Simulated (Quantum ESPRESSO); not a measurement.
# Single-point calculation of W (part 1 of 2)

- system: W (Im-3m, 1 atom in the cell)
- method: Kohn-Sham DFT of a periodic cell, PBEsol, spin-orbit coupling, PseudoDojo 0.4 FR PBEsol standard, no spin polarisation (Quantum ESPRESSO 7.5)

The structure derives from an entry of the Crystallography Open Database.

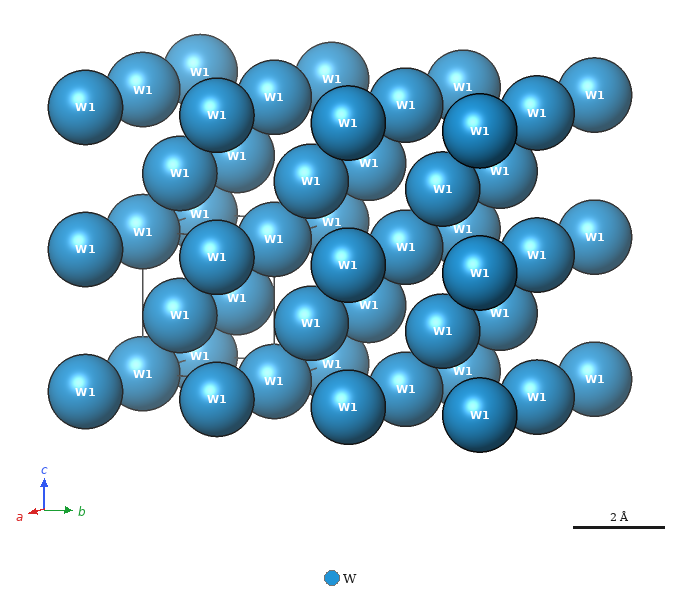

Figure 1. The structure as given in the input (spheres-only view of the cell 2 times as large as that of the calculation, set on its symmetry axes, repeated 2 × 3 × 2, seen slightly off an axis; atoms are numbered from 1 in the order of the input).

## Results in brief

```csv
quantity,value
outcome,converged
space group (tolerance 0.01 Å),Im-3m (229)
electrons treated,14
free energy,−2067.5200 eV
Fermi energy,22.301 eV
gap on the k-point mesh,none (metallic)
pressure,−1.60 GPa
largest force (length of the vector),under 0.001 eV/Å
hardware,"1 thread of Arm Neoverse V1, 24 GiB of memory available, shared host"
wall time,79 s
peak memory,0.11 GiB
```

## Input file
```
&CONTROL
  calculation = 'scf'
  prefix = 'pwscf'
  outdir = './tmp'
  pseudo_dir = './pseudo'
  tprnfor = .true.
  tstress = .true.
  disk_io = 'nowf'
/
&SYSTEM
  ibrav = 0
  nat = 1
  ntyp = 1
  ecutwfc = 74
  nbnd = 26
  occupations = 'smearing'
  smearing = 'fd'
  degauss = 0.00367493
  noncolin = .true.
  lspinorb = .true.
/
&ELECTRONS
  conv_thr = 2d-10
  electron_maxstep = 120
  mixing_beta = 0.5
/
ATOMIC_SPECIES
W    183.8400 W.upf
CELL_PARAMETERS angstrom
  -1.5823450000    1.5823450000    1.5823450000
   1.5823450000   -1.5823450000    1.5823450000
   1.5823450000    1.5823450000   -1.5823450000
ATOMIC_POSITIONS crystal
W      0.0000000000    0.0000000000    0.0000000000
K_POINTS automatic
12 12 12 0 0 0
```

Launch command:
```bash
OMP_NUM_THREADS=1 pw.x -in pw.in > pw.out
```

## Output
```
This program is part of the open-source Quantum ESPRESSO suite
     for quantum simulation of materials; please cite
         "P. Giannozzi et al., J. Phys.:Condens. Matter 21 395502 (2009);
         "P. Giannozzi et al., J. Phys.:Condens. Matter 29 465901 (2017);
         "P. Giannozzi et al., J. Chem. Phys. 152 154105 (2020);
          URL
     in publications or presentations arising from this work. More details at

     Message from routine setup:
     using ibrav=0 with symmetry is DISCOURAGED, use correct ibrav instead

     G-vector sticks info
     --------------------
     sticks:   dense  smooth     PW     G-vecs:    dense   smooth      PW
     Sum         603     603    219                 9213     9213    2093

     Using Slab Decomposition

     bravais-lattice index     =            0
     lattice parameter (alat)  =       5.1792  a.u.
     unit-cell volume          =     106.9449 (a.u.)^3
     number of atoms/cell      =            1
     number of atomic types    =            1
     number of electrons       =        14.00
     number of Kohn-Sham states=           26
     kinetic-energy cutoff     =      74.0000  Ry
     charge density cutoff     =     296.0000  Ry
     scf convergence threshold =      2.0E-10
     mixing beta               =       0.5000
     number of iterations used =            8  plain     mixing
     Exchange-correlation= PBESOL
                           (   1   4  10   8   0   0   0)
     Non magnetic calculation with spin-orbit

     celldm(1)=   5.179176  celldm(2)=   0.000000  celldm(3)=   0.000000
     celldm(4)=   0.000000  celldm(5)=   0.000000  celldm(6)=   0.000000

     crystal axes: (cart. coord. in units of alat)
               a(1) = (  -0.577350   0.577350   0.577350 )
               a(2) = (   0.577350  -0.577350   0.577350 )
               a(3) = (   0.577350   0.577350  -0.577350 )

     reciprocal axes: (cart. coord. in units 2 pi/alat)
               b(1) = ( -0.000000  0.866025  0.866025 )
               b(2) = (  0.866025 -0.000000  0.866025 )
               b(3) = (  0.866025  0.866025  0.000000 )

     PseudoPot. # 1 for W  read from file:
     W.upf
     Pseudo is Norm-conserving + core correction, Zval = 14.0
     Generated using ONCVPSP code by D. R. Hamann
     Using radial grid of 1396 points, 14 beta functions with:
                l(1) =   0
                l(2) =   0
                l(3) =   1
                l(4) =   1
                l(5) =   1
                l(6) =   1
                l(7) =   2
                l(8) =   2
                l(9) =   2
               l(10) =   2
               l(11) =   3
               l(12) =   3
               l(13) =   3
               l(14) =   3

     atomic species   valence    mass     pseudopotential
     W                14.00   183.84000     W ( 1.00)

     48 Sym. Ops., with inversion, found

   Cartesian axes

     site n.     atom                  positions (alat units)
         1        W      tau(   1) = (   0.0000000   0.0000000   0.0000000  )

     number of k points=    72  Fermi-Dirac smearing, width (Ry)=  0.0037
                       cart. coord. in units 2pi/alat
        k(    1) = (   0.0000000   0.0000000   0.0000000), wk =   0.0005787
        k(    2) = (   0.0721688   0.0721688   0.0000000), wk =   0.0069444
        k(    3) = (   0.1443376   0.1443376   0.0000000), wk =   0.0069444
        k(    4) = (   0.2165064   0.2165064   0.0000000), wk =   0.0069444
        k(    5) = (   0.2886751   0.2886751   0.0000000), wk =   0.0069444
        k(    6) = (   0.3608439   0.3608439   0.0000000), wk =   0.0069444
        k(    7) = (  -0.4330127  -0.4330127   0.0000000), wk =   0.0034722
        k(    8) = (   0.1443376   0.0721688   0.0721688), wk =   0.0138889
        k(    9) = (   0.2165064   0.1443376   0.0721688), wk =   0.0277778
        k(   10) = (   0.2886751   0.2165064   0.0721688), wk =   0.0277778
        k(   11) = (   0.3608439   0.2886751   0.0721688), wk =   0.0277778
        k(   12) = (   0.4330127   0.3608439   0.0721688), wk =   0.0277778
        k(   13) = (   0.2886751   0.1443376   0.1443376), wk =   0.0138889
        k(   14) = (   0.3608439   0.2165064   0.1443376), wk =   0.0277778
        k(   15) = (   0.4330127   0.2886751   0.1443376), wk =   0.0277778
        k(   16) = (   0.5051815   0.3608439   0.1443376), wk =   0.0138889
        k(   17) = (   0.4330127   0.2165064   0.2165064), wk =   0.0138889
        k(   18) = (   0.5051815   0.2886751   0.2165064), wk =   0.0277778
        k(   19) = (   0.5773503   0.2886751   0.2886751), wk =   0.0046296
        k(   20) = (   0.1443376   0.1443376   0.1443376), wk =   0.0046296
        k(   21) = (   0.2165064   0.2165064   0.1443376), wk =   0.0138889
        k(   22) = (   0.2886751   0.2886751   0.1443376), wk =   0.0138889
        k(   23) = (   0.3608439   0.3608439   0.1443376), wk =   0.0138889
        k(   24) = (   0.4330127   0.4330127   0.1443376), wk =   0.0069444
        k(   25) = (  -0.0000000  -0.0000000   0.1443376), wk =   0.0034722
        k(   26) = (   0.2886751   0.2165064   0.2165064), wk =   0.0138889
        k(   27) = (   0.3608439   0.2886751   0.2165064), wk =   0.0277778
        k(   28) = (   0.4330127   0.3608439   0.2165064), wk =   0.0277778
        k(   29) = (   0.0000000  -0.0721688   0.2165064), wk =   0.0138889
        k(   30) = (   0.4330127   0.2886751   0.2886751), wk =   0.0138889
        k(   31) = (   0.5051815   0.3608439   0.2886751), wk =   0.0138889
        k(   32) = (   0.0000000  -0.1443376   0.2886751), wk =   0.0138889
        k(   33) = (   0.0721688  -0.0721688   0.2886751), wk =   0.0138889
        k(   34) = (  -0.0000000  -0.2165064   0.3608439), wk =   0.0138889
        k(   35) = (   0.0721688  -0.1443376   0.3608439), wk =   0.0277778
        k(   36) = (   0.0000000  -0.2886751   0.4330127), wk =   0.0138889
        k(   37) = (   0.0721688  -0.2165064   0.4330127), wk =   0.0277778
        k(   38) = (   0.1443376  -0.1443376   0.4330127), wk =   0.0138889
        k(   39) = (  -0.8660254  -0.3608439  -0.3608439), wk =   0.0069444
        k(   40) = (  -0.7938566  -0.2886751  -0.3608439), wk =   0.0277778
        k(   41) = (  -0.7216878  -0.2165064  -0.3608439), wk =   0.0277778
        k(   42) = (  -0.7216878  -0.2886751  -0.2886751), wk =   0.0138889
        k(   43) = (  -0.6495191  -0.2165064  -0.2886751), wk =   0.0138889
        k(   44) = (   0.2886751   0.2886751   0.2886751), wk =   0.0046296
        k(   45) = (   0.3608439   0.3608439   0.2886751), wk =   0.0138889
        k(   46) = (   0.4330127   0.4330127   0.2886751), wk =   0.0069444
        k(   47) = (   0.0000000   0.0000000   0.2886751), wk =   0.0034722
        k(   48) = (   0.4330127   0.3608439   0.3608439), wk =   0.0138889
        k(   49) = (   0.0000000  -0.0721688   0.3608439), wk =   0.0138889
        k(   50) = (  -0.0000000  -0.1443376   0.4330127), wk =   0.0138889
        k(   51) = (   0.0721688  -0.0721688   0.4330127), wk =   0.0138889
        k(   52) = (   0.0000000  -0.2165064   0.5051815), wk =   0.0138889
        k(   53) = (   0.0721688  -0.1443376   0.5051815), wk =   0.0277778
        k(   54) = (  -0.8660254  -0.2886751  -0.2886751), wk =   0.0069444
        k(   55) = (  -0.7938566  -0.2165064  -0.2886751), wk =   0.0277778
        k(   56) = (  -0.7216878  -0.1443376  -0.2886751), wk =   0.0138889
        k(   57) = (  -0.7216878  -0.2165064  -0.2165064), wk =   0.0138889
        k(   58) = (   0.4330127   0.4330127   0.4330127), wk =   0.0011574
        k(   59) = (   0.0000000   0.0000000   0.4330127), wk =   0.0034722
        k(   60) = (  -0.0000000  -0.0721688   0.5051815), wk =   0.0138889
        k(   61) = (   0.0000000  -0.1443376   0.5773503), wk =   0.0138889
        k(   62) = (   0.0721688  -0.0721688   0.5773503), wk =   0.0138889
        k(   63) = (  -0.8660254  -0.2165064  -0.2165064), wk =   0.0069444
        k(   64) = (  -0.7938566  -0.1443376  -0.2165064), wk =   0.0277778
        k(   65) = (  -0.7216878  -0.1443376  -0.1443376), wk =   0.0046296
        k(   66) = (  -0.0000000  -0.0000000   0.5773503), wk =   0.0034722
        k(   67) = (   0.0000000  -0.0721688   0.6495191), wk =   0.0138889
        k(   68) = (  -0.8660254  -0.1443376  -0.1443376), wk =   0.0069444
        k(   69) = (  -0.7938566  -0.0721688  -0.1443376), wk =   0.0138889
        k(   70) = (   0.0000000   0.0000000   0.7216878), wk =   0.0034722
        k(   71) = (  -0.8660254  -0.0721688  -0.0721688), wk =   0.0069444
        k(   72) = (  -0.8660254  -0.8660254  -0.8660254), wk =   0.0005787

     Dense  grid:     9213 G-vectors     FFT dimensions: (  30,  30,  30)

     Initial potential from superposition of free atoms

     starting charge      13.9995, renormalised to      14.0000
     Starting wfcs are   20 randomized atomic wfcs +    6 random wfcs

     Self-consistent Calculation

     iteration #  1     ecut=    74.00 Ry     beta= 0.50
     Davidson diagonalization with overlap
     ethr =  1.00E-02,  avg # of iterations =  5.0

     Threshold (ethr) on eigenvalues was too large:
     Diagonalizing with lowered threshold

     Davidson diagonalization with overlap
     ethr =  2.58E-04,  avg # of iterations =  3.1

     total energy              =    -151.95638242 Ry
     estimated scf accuracy    <       0.03767837 Ry

     iteration #  2     ecut=    74.00 Ry     beta= 0.50
     Davidson diagonalization with overlap
     ethr =  2.69E-04,  avg # of iterations =  1.9

     total energy              =    -151.95966131 Ry
     estimated scf accuracy    <       0.00274706 Ry

     iteration #  3     ecut=    74.00 Ry     beta= 0.50
     Davidson diagonalization with overlap
     ethr =  1.96E-05,  avg # of iterations =  3.3

     total energy              =    -151.95990294 Ry
     estimated scf accuracy    <       0.00023326 Ry

     iteration #  4     ecut=    74.00 Ry     beta= 0.50
     Davidson diagonalization with overlap
     ethr =  1.67E-06,  avg # of iterations =  3.9

     total energy              =    -151.95991584 Ry
     estimated scf accuracy    <       0.00000172 Ry

     iteration #  5     ecut=    74.00 Ry     beta= 0.50
     Davidson diagonalization with overlap
     c_bands:  1 eigenvalues not converged
     ethr =  1.23E-08,  avg # of iterations =  4.1

     total energy              =    -151.95991760 Ry
     estimated scf accuracy    <       0.00000066 Ry

     iteration #  6     ecut=    74.00 Ry     beta= 0.50
     Davidson diagonalization with overlap
     ethr =  4.74E-09,  avg # of iterations =  2.0

     total energy              =    -151.95991772 Ry
     estimated scf accuracy    <          6.9E-09 Ry

     iteration #  7     ecut=    74.00 Ry     beta= 0.50
     Davidson diagonalization with overlap
     ethr =  4.95E-11,  avg # of iterations =  2.6

     total energy              =    -151.95991772 Ry
     estimated scf accuracy    <          3.9E-09 Ry

     iteration #  8     ecut=    74.00 Ry     beta= 0.50
     Davidson diagonalization with overlap
     ethr =  2.82E-11,  avg # of iterations =  2.0

     End of self-consistent calculation

          k = 0.0000 0.0000 0.0000 (  1157 PWs)   bands (ev):

   -51.5439 -51.5439 -22.5436 -22.5436 -12.4390 -12.4390 -12.4390 -12.4390
    12.7492  12.7492  20.9598  20.9598  20.9598  20.9598  21.4708  21.4708
    24.6871  24.6871  24.6871  24.6871  36.8753  36.8753  36.8897  36.8897
    36.8897  36.8897

          k = 0.0722 0.0722 0.0000 (  1149 PWs)   bands (ev):

   -51.5348 -51.5348 -22.5681 -22.5681 -12.5247 -12.5247 -12.4556 -12.4556
    13.0835  13.0835  20.8351  20.8351  21.0194  21.0194  21.6075  21.6075
    24.3835  24.3835  24.6954  24.6954  37.1593  37.1593  37.4455  37.4455
    37.6831  37.6831

          k = 0.1443 0.1443 0.0000 (  1137 PWs)   bands (ev):

   -51.5099 -51.5099 -22.6352 -22.6352 -12.7521 -12.7521 -12.5004 -12.5004
    13.9957  13.9957  20.4008  20.4008  20.7934  20.7934  22.4618  22.4618
    23.9737  23.9737  24.7556  24.7556  37.6131  37.6131  39.0190  39.0190
    39.2279  39.2279

          k = 0.2165 0.2165 0.0000 (  1134 PWs)   bands (ev):

   -51.4758 -51.4758 -22.7276 -22.7276 -13.0478 -13.0478 -12.5599 -12.5599
    15.1643  15.1643  19.8123  19.8123  20.4844  20.4844  23.8750  23.8750
    24.0601  24.0601  24.9461  24.9461  37.0514  37.0514  38.8624  38.8624
    41.3935  41.3935

          k = 0.2887 0.2887 0.0000 (  1152 PWs)   bands (ev):

   -51.4415 -51.4415 -22.8208 -22.8208 -13.3279 -13.3279 -12.6176 -12.6176
    15.9649  15.9649  19.2796  19.2796  20.8610  20.8610  24.3384  24.3384
    25.1201  25.1201  25.9158  25.9158  35.5005  35.5005  36.6271  36.6271
    43.1922  43.1923

          k = 0.3608 0.3608 0.0000 (  1150 PWs)   bands (ev):

   -51.4163 -51.4163 -22.8895 -22.8895 -13.5240 -13.5240 -12.6588 -12.6588
    16.1243  16.1243  18.9225  18.9225  22.1058  22.1058  24.5769  24.5769
    25.4294  25.4294  27.7324  27.7324  34.1185  34.1185  34.5944  34.5944
    40.3056  40.3056

          k =-0.4330-0.4330 0.0000 (  1148 PWs)   bands (ev):

   -51.4070 -51.4070 -22.9147 -22.9147 -13.5941 -13.5941 -12.6736 -12.6736
    16.1000  16.1000  18.7977  18.7977  22.9772  22.9772  24.5130  24.5130
    25.5316  25.5316  28.6181  28.6181  33.5211  33.5211  33.8255  33.8255
    39.0288  39.0288

          k = 0.1443 0.0722 0.0722 (  1141 PWs)   bands (ev):

   -51.5178 -51.5178 -22.6139 -22.6139 -12.6779 -12.6779 -12.4897 -12.4897
    13.7118  13.7118  20.6107  20.6107  20.7835  20.7835  22.2078  22.2078
    23.9589  23.9589  24.8049  24.8049  37.6243  37.6243  38.4608  38.4608
    38.8130  38.8130

          k = 0.2165 0.1443 0.0722 (  1144 PWs)   bands (ev):

   -51.4883 -51.4883 -22.6935 -22.6935 -12.9310 -12.9310 -12.5502 -12.5502
    14.7960  14.7960  20.1113  20.1113  20.3864  20.3864  23.4144  23.4144
    23.7627  23.7627  25.0266  25.0266  37.8774  37.8774  39.1286  39.1286
    40.1033  40.1033

          k = 0.2887 0.2165 0.0722 (  1139 PWs)   bands (ev):

   -51.4541 -51.4541 -22.7860 -22.7860 -13.2094 -13.2094 -12.6183 -12.6183
    15.8823  15.8823  19.5444  19.5444  20.2790  20.2790  23.9118  23.9118
    25.0434  25.0434  25.4665  25.4665  36.3953  36.3953  37.9694  37.9694
    41.9108  41.9108

          k = 0.3608 0.2887 0.0722 (  1144 PWs)   bands (ev):

   -51.4243 -51.4243 -22.8665 -22.8665 -13.4400 -13.4400 -12.6754 -12.6754
    16.3466  16.3466  19.1157  19.1157  21.0571  21.0571  24.3395  24.3395
    25.4415  25.4415  27.2497  27.2497  34.6968  34.6968  35.7791  35.7791
    40.8553  40.8553

          k = 0.4330 0.3608 0.0722 (  1147 PWs)   bands (ev):

   -51.4070 -51.4070 -22.9131 -22.9131 -13.5690 -13.5690 -12.7077 -12.7077
    16.3516  16.3516  18.8884  18.8884  22.1869  22.1869  24.4530  24.4530
    25.7331  25.7331  28.7508  28.7508  33.3631  33.3631  34.4764  34.4764
    39.0931  39.0931

          k = 0.2887 0.1443 0.1443 (  1142 PWs)   bands (ev):

   -51.4587 -51.4587 -22.7729 -22.7729 -13.1531 -13.1531 -12.6330 -12.6330
    15.9092  15.9092  19.7259  19.7259  19.9214  19.9214  23.5991  23.5991
    25.0180  25.0180  25.4947  25.4947  37.0474  37.0474  38.7806  38.7806
    40.7975  40.7975

          k = 0.3608 0.2165 0.1443 (  1144 PWs)   bands (ev):

   -51.4289 -51.4289 -22.8520 -22.8520 -13.3631 -13.3631 -12.7195 -12.7195
    16.8039  16.8039  19.2837  19.2837  20.0510  20.0510  23.9050  23.9050
    25.4910  25.4910  27.2267  27.2267  35.1634  35.1634  37.5910  37.5910
    40.0644  40.0644

          k = 0.4330 0.2887 0.1443 (  1146 PWs)   bands (ev):

   -51.4070 -51.4070 -22.9098 -22.9098 -13.5121 -13.5121 -12.7827 -12.7827
    17.0084  17.0084  19.0637  19.0637  20.8503  20.8503  24.2908  24.2908
    25.6676  25.6676  29.1832  29.1832  33.2223  33.2223  35.9471  35.9471
    38.9014  38.9014

          k = 0.5052 0.3608 0.1443 (  1146 PWs)   bands (ev):

   -51.3990 -51.3990 -22.9310 -22.9310 -13.5658 -13.5658 -12.8057 -12.8057
    16.9804  16.9804  18.9944  18.9944  21.3710  21.3710  24.3356  24.3356
    25.9338  25.9338  30.1249  30.1249  32.2122  32.2122  35.3137  35.3137
    38.4060  38.4060

          k = 0.4330 0.2165 0.2165 (  1157 PWs)   bands (ev):

   -51.4070 -51.4070 -22.9082 -22.9082 -13.4787 -13.4787 -12.8250 -12.8250
    17.5201  17.5201  19.0926  19.0926  20.1512  20.1512  24.2042  24.2042
    25.5283  25.5283  29.4343  29.4343  33.2156  33.2156  36.9520  36.9520
    38.6417  38.6417

          k = 0.5052 0.2887 0.2165 (  1157 PWs)   bands (ev):

   -51.3944 -51.3944 -22.9401 -22.9401 -13.5401 -13.5401 -12.8914 -12.8914
    17.7098  17.7098  19.1537  19.1537  20.3788  20.3788  24.5598  24.5598
    25.6398  25.6398  31.1924  31.1924  31.6271  31.6271  35.5144  35.5144
    38.8687  38.8687

          k = 0.5774 0.2887 0.2887 (  1160 PWs)   bands (ev):

   -51.3898 -51.3898 -22.9509 -22.9509 -13.5441 -13.5441 -12.9386 -12.9386
    18.0050  18.0050  19.5062  19.5062  19.8296  19.8296  24.9700  24.9700
    25.4569  25.4569  30.5038  30.5038  33.5535  33.5535  33.7842  33.7842
    39.7782  39.7782

          k = 0.1443 0.1443 0.1443 (  1142 PWs)   bands (ev):
```
